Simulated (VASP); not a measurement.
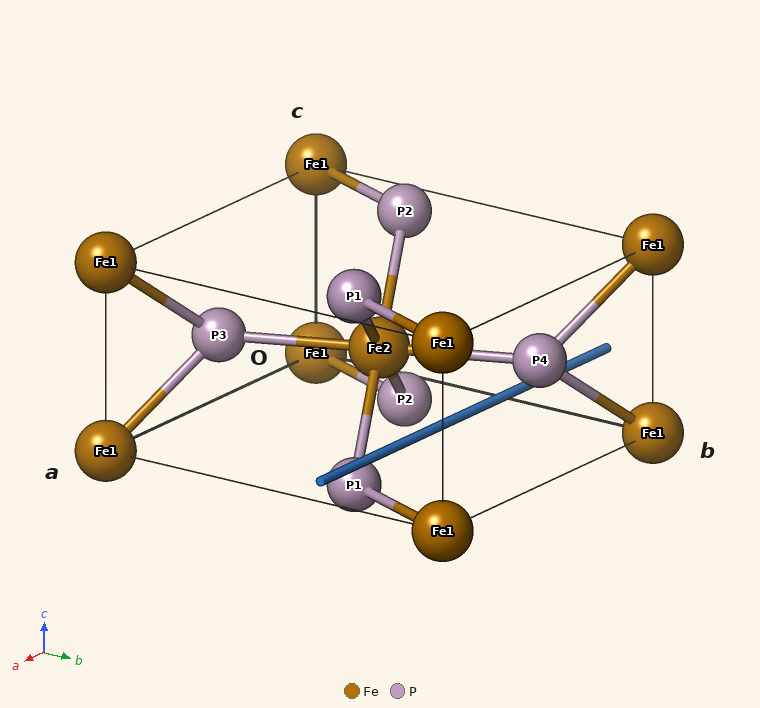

The coloured rod is the axis of a symmetry operation of the crystal. Crystal: FeP2, a cell listed in the Materials Project, as set up for an electronic-structure calculation. The drawing is computed from the coordinates (standard cell, symmetry found to 0.002 Å).

a = 4.918 Å, b = 5.627 Å, c = 2.715 Å, α = 90.00°, β = 90.00°, γ = 90.00°.

```tsv
atom	x	y	z
Fe1	0.0000	0.0000	0.0000
Fe2	0.5000	0.5000	0.5000
P1	0.8290	0.6306	0.0000
P2	0.1710	0.3694	0.0000
P3	0.6710	0.1306	0.5000
P4	0.3290	0.8694	0.5000
```

Take the operation x, y, z → x+1/2, −y+3/2, −z+1/2.

**What kind of operation is it, and where does it lie?**

It is a 2₁ screw rotation with translation (1/2, 0, 0), about the line along [1 0 0] through (1/2, 3/4, 1/4).

**Onto which atom does it carry each atom (up to whole multiples of a, b and c)?**

Fe1 → Fe2, Fe2 → Fe1, P1 → P4, P2 → P3, P3 → P2, P4 → P1.

The PBE single point behind this (6 atoms in its input) needed 5.4 min (wall time) on one MPI rank of Intel Xeon Platinum 8488C (Sapphire Rapids). The command was `mpirun -np 1 vasp_std > vasp.out`. The host was shared, so the time is rough.
